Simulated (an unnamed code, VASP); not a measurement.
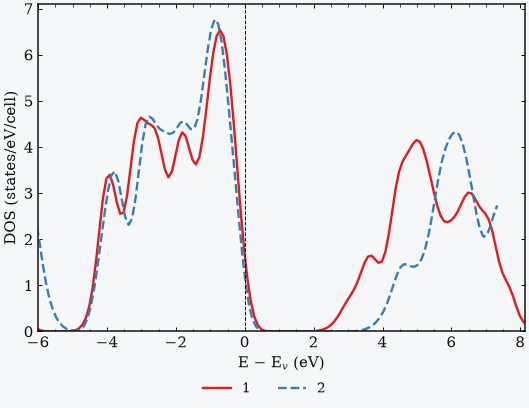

Total densities of states of cubic perovskite-type HfPbO₃, space group Pm-3m (No. 221), 5 atoms in the cell (cubic a = 4.155 Å), by two methods on the same cell. The DOS curves are built from the levels of the k mesh with Gaussians 0.55 eV wide, which also blur the band edges; ripples of that width can come from the mesh. Each is counted from its own valence-band top.

> Which curve is which? The methods: LDA (unnamed-code LAPW), TB-mBJ (VASP).

1 is LDA (unnamed-code LAPW); 2 is TB-mBJ (VASP). LDA (unnamed-code LAPW) gives a gap of 2.30 eV and TB-mBJ (VASP) gives a gap of 3.57 eV.

Settings. LDA (unnamed-code LAPW): all-electron LAPW, no spin polarisation, no spin-orbit coupling, 7×7×7 k mesh, Fermi-Dirac smearing of 0.05 eV (unnamed code). TB-mBJ (VASP): VASP PAW PBE potentials, release 64 (Pb_d, Hf_pv, O), no spin polarisation, no spin-orbit coupling, 8×8×8 k mesh, 520 eV cutoff, Gaussian smearing of 0.02 eV (VASP 6.6.1).

Gaps are the smallest over all k points computed. The two runs differ in program as well. Spin-orbit coupling is left out, which matters for Pb and Hf. HfPbO3 is cubic only at high temperature; at room temperature it is distorted. LDA (unnamed-code LAPW): the mesh misses the band edges, which the band path finds closer together. TB-mBJ (VASP): the PAW data sets were made with another functional. TB-mBJ (VASP): this is a model potential built to give gaps, with no total energy. The cell is at −9 GPa in LDA.

Time and hardware:

|  | unnamed code | VASP |
| --- | --- | --- |
| wall time | 25 s | not given |
| run on | 4 threads | 2 cores (one MPI rank each) |
| processor | AMD EPYC 7R13 (Zen 3) | Intel Xeon Platinum 8488C (Sapphire Rapids) |
| launch command | `dft run input.yaml --threads 4 --pin off --max-ram 12288MiB --backend cpu --events-out ev --progress --plain --runs-dir out` | `mpirun -np 2 vasp_std > vasp.out` |

Each time is that of a single run on a shared host, so it is rough. A time includes anything else that the run computed. The unnamed code was a development build.
